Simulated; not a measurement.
**MgO: a changed input and its effect**

System: MgO (Cmcm, 4 atoms in the cell).
Method of run 1: DFT LDA, scalar-relativistic, plane waves, PAW, no spin polarisation.

The structure derives from a Materials Project entry. Text and figures count atoms from 1; the logs count them from 0 in places.

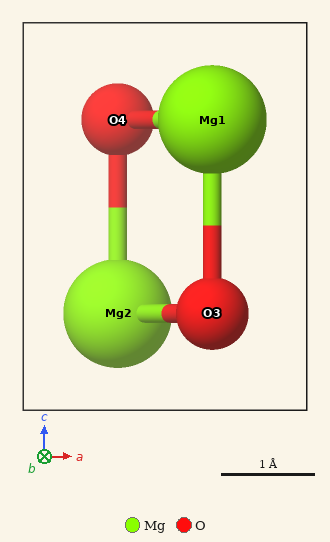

The structure as given in the input (ball-and-stick view of the cell of the calculation, along the b axis; atoms are numbered from 1 in the order of the input).

### Input, run 1
```yaml
crystal:
  lattice:
    - [3.5473894753, 0.0, 0.0]
    - [-1.7736947377, 3.0192917963, 0.0]
    - [0.0, 0.0, 4.17804122]
  atoms:
    - { symbol: Mg, position: [0.6666666667, 0.3333333333, 0.75] }
    - { symbol: Mg, position: [0.3333333333, 0.6666666667, 0.25] }
    - { symbol: O, position: [0.6666666667, 0.3333333333, 0.25] }
    - { symbol: O, position: [0.3333333333, 0.6666666667, 0.75] }
basis:
  ecutwfc: 420
kpoints:
  mp_grid: { grid: [6, 6, 6] }
hamiltonian:
  xc: lda
scf:
  occupations: { method: gaussian, width: 0.05 }
output:
  forces: true
  stress: true
  eigenvalues: true
```

Launched with:
```bash
dft run input.yaml --threads 1 --pin off --max-ram 2560MiB --backend cpu --events-out ev --progress --plain --runs-dir out
```

Hardware: 1 thread of AMD EPYC (Zen 3), 189 GiB of memory available, shared host.

### Output, shortened to warnings, some set-up lines, iterations and results (run 1)
```
Basis set: ecut = 420 eV, 847 PW (Γ)
Symmetry: 8 space group operations
k-points: 52 of 216
Initial density: superposition of atomic densities (neutral atoms: chi_scale 0, normalization atom), corrected by the library's trained network
[...]
SCF iter   1: F=—  HF=-4919.808801 eV  |F-HF|=—  |Δ(HF+E_count)|=         —  Δρ=1.64e-2  dr2=1.02e-1  ethr=1.77e-3  ⟨swp⟩=5.6  Hψ=4836  notcnv=0
SCF iter   2: F=—  HF=-4919.774661 eV  |F-HF|=—  |Δ(HF+E_count)|=   3.41e-2  Δρ=4.61e-3  dr2=2.90e-3  ethr=3.20e-4  ⟨swp⟩=2.2  Hψ=1930  notcnv=0
SCF iter   3: F=—  HF=-4919.773057 eV  |F-HF|=—  |Δ(HF+E_count)|=   1.60e-3  Δρ=1.79e-3  dr2=8.85e-4  ethr=9.07e-6  ⟨swp⟩=2.1  Hψ=1784  notcnv=0
SCF iter   4: F=—  HF=-4919.772758 eV  |F-HF|=—  |Δ(HF+E_count)|=   2.98e-4  Δρ=4.27e-4  dr2=5.14e-5  ethr=2.77e-6  ⟨swp⟩=2.0  Hψ=1824  notcnv=0
SCF iter   5: F=—  HF=-4919.772748 eV  |F-HF|=—  |Δ(HF+E_count)|=   1.05e-5  Δρ=5.27e-5  dr2=6.28e-7  ethr=1.61e-7  ⟨swp⟩=2.0  Hψ=1444  notcnv=0
SCF iter   6: F=-4919.772748 eV  HF=-4919.772748 eV  |F-HF|=3.62e-10  |Δ(HF+E_count)|=   1.52e-7  Δρ=3.19e-6  dr2=3.56e-9  ethr=3.13e-10  ⟨swp⟩=5.0  Hψ=4189  notcnv=0
SCF 1 converged in 6 iterations: F = -4919.772748 eV  dr2 = 3.56e-9
SCF converged after 6 iterations
Free energy (F): -4919.772748 eV
Harris-Foulkes:  -4919.772748 eV  (|F-HF|=3.62e-10)
Internal energy: -4919.772748 eV  (E = F + TS)
E sigma→0 (E₀):  -4919.772748 eV
Fermi energy:    7.255136 eV
--- Per-component energies (eV) ---
  E_band       = -658.410049
  E_kinetic    = 507.120977
  E_local      = -3667.886946  (includes V_loc(G=0)·N_el)
  E_nonlocal   = 291.296889
  E_hartree    = 1302.868410
  E_xc         = -206.082994
  E_vxc        = -265.958830  (∫ρ·V_xc dr)
  E_paw        = -835.948372  (= ΣΔE_a)
  E_vpaw       = -128.723792  (= ΣTr[D̂ρ^β])
  E_aug_tail   = 0.005105  (compensation charges beyond the density's cutoff)
  E_ewald      = -2311.640619
  E_core_change = 0.494802  (= ΣΔE_core)
  E_smearing   = -0.000000  (= −TS)
  E_closure    = -0.000000  (closes the sum)
  Σ components = -4919.772748   (vs F -4919.772748, Δ=0.00e0)
--- Forces (eV/Å), atoms counted from 1 ---
  atom   1  Mg    -0.00000000     0.11211548     0.00000000
  atom   2  Mg     0.00000000    -0.11211548     0.00000000
  atom   3  O     -0.00000000     0.13024980     0.00000000
  atom   4  O      0.00000000    -0.13024980     0.00000000
  max |Σ_I F_I| component: 0.00e0 eV/Å
--- Stress (GPa, compression-positive) ---
       -7.703776      -0.000000       0.000000
       -0.000000      -4.924755       0.000000
        0.000000       0.000000      -5.431564
  P = ⅓ Tr σ = -6.0200 GPa (-60.200 kbar)
```

For run 2 the input was changed thus:
```diff
-  ecutwfc: 420
+  ecutwfc: "600 eV"
+  dispersion: d3bjatm
```

How does run 2 compare with run 1?

The total energies belong to different models, so their difference says nothing on which is more stable or more accurate. The pressure goes from −6.02 to −9.13 GPa. The number of SCF iterations is the same. The plane waves at Γ go from 847 to 1475. On the same kind of shared host run 2 took about 1.9 times as long.

### Output, shortened to warnings, some set-up lines, iterations and results (run 2)
```
Warning: the engine holds no damping parameters fitted to this dispersion correction and functional, so the run takes those fitted to pbe (hamiltonian.dispersion, under Limitations)
Basis set: ecut = 600 eV, 1475 PW (Γ)
Symmetry: 8 space group operations
k-points: 52 of 216
Initial density: superposition of atomic densities (neutral atoms: chi_scale 0, normalization atom), corrected by the library's trained network
[...]
SCF iter   1: F=—  HF=-4920.731094 eV  |F-HF|=—  |Δ(HF+E_count)|=         —  Δρ=1.63e-2  dr2=1.01e-1  ethr=1.77e-3  ⟨swp⟩=5.9  Hψ=4885  notcnv=0
SCF iter   2: F=—  HF=-4920.697465 eV  |F-HF|=—  |Δ(HF+E_count)|=   3.36e-2  Δρ=4.81e-3  dr2=3.02e-3  ethr=3.14e-4  ⟨swp⟩=2.3  Hψ=1954  notcnv=0
SCF iter   3: F=—  HF=-4920.695745 eV  |F-HF|=—  |Δ(HF+E_count)|=   1.72e-3  Δρ=1.89e-3  dr2=9.56e-4  ethr=9.44e-6  ⟨swp⟩=2.0  Hψ=1842  notcnv=0
SCF iter   4: F=—  HF=-4920.695403 eV  |F-HF|=—  |Δ(HF+E_count)|=   3.42e-4  Δρ=4.19e-4  dr2=4.84e-5  ethr=2.99e-6  ⟨swp⟩=2.0  Hψ=1786  notcnv=0
SCF iter   5: F=—  HF=-4920.695391 eV  |F-HF|=—  |Δ(HF+E_count)|=   1.29e-5  Δρ=5.74e-5  dr2=7.30e-7  ethr=1.51e-7  ⟨swp⟩=2.0  Hψ=1444  notcnv=0
SCF iter   6: F=-4920.695391 eV  HF=-4920.695391 eV  |F-HF|=5.86e-10  |Δ(HF+E_count)|=   1.48e-7  Δρ=3.27e-6  dr2=3.39e-9  ethr=3.13e-10  ⟨swp⟩=5.0  Hψ=4540  notcnv=0
SCF 1 converged in 6 iterations: F = -4920.695391 eV  dr2 = 3.39e-9
SCF converged after 6 iterations
Free energy (F): -4920.695391 eV
Harris-Foulkes:  -4920.695391 eV  (|F-HF|=5.86e-10)
Internal energy: -4920.695391 eV  (E = F + TS)
E sigma→0 (E₀):  -4920.695391 eV
Fermi energy:    7.255450 eV
--- Per-component energies (eV) ---
  E_band       = -658.405804
  E_kinetic    = 506.661321
  E_local      = -3667.863363  (includes V_loc(G=0)·N_el)
  E_nonlocal   = 291.728212
  E_hartree    = 1302.882976
  E_xc         = -205.967785
  E_vxc        = -265.806875  (∫ρ·V_xc dr)
  E_paw        = -836.086424  (= ΣΔE_a)
  E_vpaw       = -128.891598  (= ΣTr[D̂ρ^β])
  E_aug_tail   = 0.001233  (compensation charges beyond the density's cutoff)
  E_ewald      = -2311.640619
  E_disp       = -0.905745  (pairwise vdW)
  E_core_change = 0.494802  (= ΣΔE_core)
  E_smearing   = -0.000000  (= −TS)
  E_closure    = 0.000000  (closes the sum)
  Σ components = -4920.695391   (vs F -4920.695391, Δ=0.00e0)
--- Forces (eV/Å), atoms counted from 1 ---
  atom   1  Mg    -0.00000000     0.11212702     0.00000000
  atom   2  Mg     0.00000000    -0.11212702     0.00000000
  atom   3  O     -0.00000000     0.13032942     0.00000000
  atom   4  O      0.00000000    -0.13032942     0.00000000
  max |Σ_I F_I| component: 0.00e0 eV/Å
--- Stress (GPa, compression-positive) ---
      -10.829991      -0.000000       0.000000
       -0.000000      -8.057116       0.000000
        0.000000       0.000000      -8.490651
  P = ⅓ Tr σ = -9.1259 GPa (-91.259 kbar)
```

### The two runs side by side

```tsv
quantity	run 1	run 2
outcome	converged	converged
free energy per atom (eV)	−1229.9432	−1230.1738
gap on the mesh (eV)	3.26	3.26
pressure (GPa)	−6.02	−9.13
largest force (eV/Å)	0.130	0.130
SCF iterations	6	6
irreducible k-points	52	52
plane waves at Γ	847	1475
wall time (shared host)	3.2 s	5.9 s
```

For run 1: The cell is under a tension of 6.0 GPa at this level, so it is not at its volume of zero pressure. For run 2: Warnings: the dispersion correction has no parameters fitted for this combination and takes those fitted for PBE. The cell is under a tension of 9.1 GPa at this level, so it is not at its volume of zero pressure.
